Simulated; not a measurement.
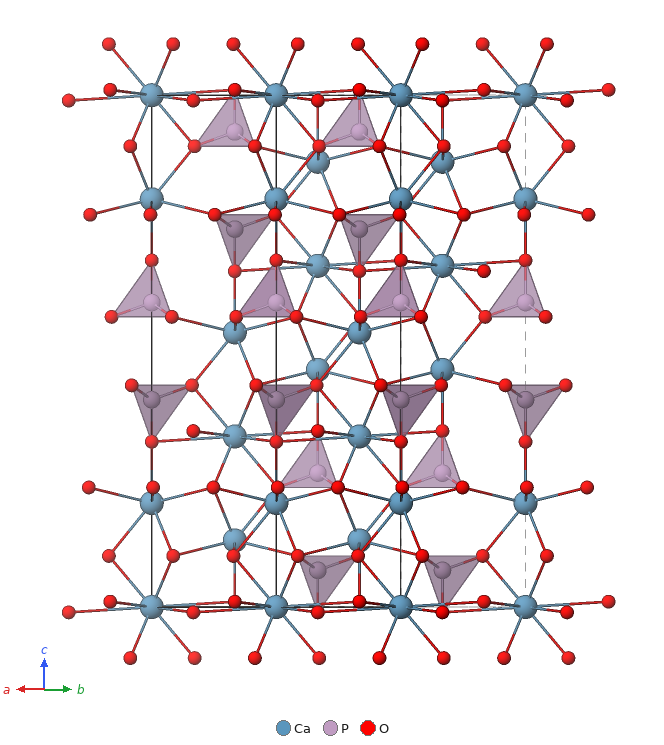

Crystal structure, polyhedral style, seen along [110]. A 1×2×1 array of cells is drawn; the conventional unit cell has the solid edges. Some atoms of the next cells are drawn as well.

Cell dimensions are a = 5.249 Å, b = 5.249 Å, c = 18.674 Å, α = 90.00°, β = 90.00°, γ = 120.00°.

The composition is Ca$_{3}$P$_{2}$O$_{8}$.

Q: What lattice type does the structure have?

A: Rhombohedral (trigonal R) lattice; the crystal system is trigonal.

Q: How many bonds does each kind of atom form?

A: With all contacts inside bonding distance counted, the coordination numbers are Ca 10 to 12 (mean 10.7), P 4 and O 5.

Origin of the cell: a structure as deposited in the Crystallography Open Database. The atoms were relaxed in a fixed cell with the program, DFT, PBE, plane-wave PAW, scalar-relativistic.

Cost: the run behind this (13 atoms in its input) took 23 s on one thread of Intel Xeon Platinum 8488C (Sapphire Rapids). The host was shared, and the program was a development build.
